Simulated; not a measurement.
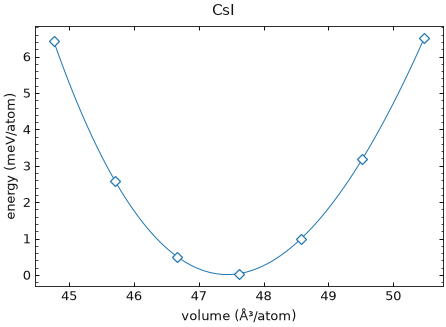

Plotted: energy against volume for CsI, space group Pm-3m (No. 221).

Structure:
```xyz
2
Lattice="4.5667 0.0000 0.0000 0.0000 4.5667 0.0000 0.0000 0.0000 4.5667" Properties=species:S:1:pos:R:3 pbc="T T T"
Cs    0.0000    0.0000    0.0000
I     2.2833    2.2833    2.2833
```

Calculation: plane-wave DFT, no spin polarisation; energies at scaled volumes of the given cell, shape and fractions fixed, counted from the fit's minimum, third-order Birch-Murnaghan fit. Level: PBE with D3(BJ).

```
       setting        value
        k mesh        6×6×6
   occupations  Fermi–Dirac
smearing width      0.05 eV
    potentials   built-in PAW
   wave cutoff       420 eV
density cutoff      1680 eV
```

From this curve and the settings, what does the calculation give for the pressure at the same points?

The pressure falls from 0.82 GPa at volume 44.76 Å³/atom to −0.65 GPa at 50.48 Å³/atom, and changes sign near 47.44 Å³/atom.

```json
{"volume (Å³/atom)": "44.76", "pressure (GPa)": "0.82"}
{"volume (Å³/atom)": "45.71", "pressure (GPa)": "0.49"}
{"volume (Å³/atom)": "46.67", "pressure (GPa)": "0.21"}
{"volume (Å³/atom)": "47.62", "pressure (GPa)": "-0.05"}
{"volume (Å³/atom)": "48.57", "pressure (GPa)": "-0.27"}
{"volume (Å³/atom)": "49.52", "pressure (GPa)": "-0.47"}
{"volume (Å³/atom)": "50.48", "pressure (GPa)": "-0.65"}
```

Time and hardware: the PBE+D3(BJ) equation of state behind this (2 atoms in its input) took 7 s on 2 threads of Arm Neoverse V2. The host was shared, so the time is rough. The program was a development build.
